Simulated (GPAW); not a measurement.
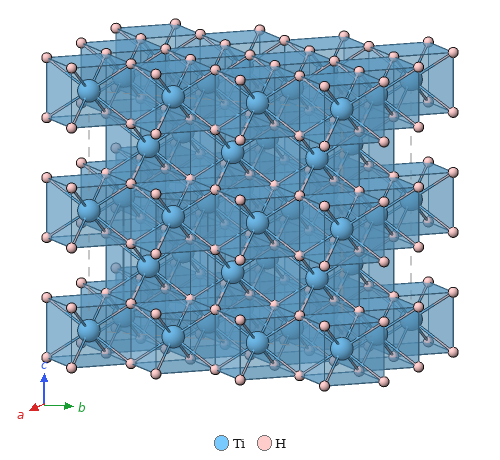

Polyhedra are drawn about Ti (bonds: H–Ti below 2.2 Å); other atoms are plain spheres.

TiH2 (space group I4/mmm, No. 139): an entry of the Crystallography Open Database, as set up for an electronic-structure calculation.

**What figure surrounds each Ti atom, and what does it share with the other drawn polyhedra?**

Ti: TiH8 cube, sharing edges with twelve neighbours.

**How do these polyhedra hang together as a whole?**

They form a three-dimensional framework of edge-sharing cubes.

**How far apart are the centres of linked polyhedra?**

Centre to centre across a shared edge: 3.11 to 3.19 Å.

Run time: a run of the PBE single point behind this (3 atoms in its input) took 40 s of wall time on one thread of Intel Xeon 6975P-C (Granite Rapids). The host was shared with other jobs, which can slow a run.
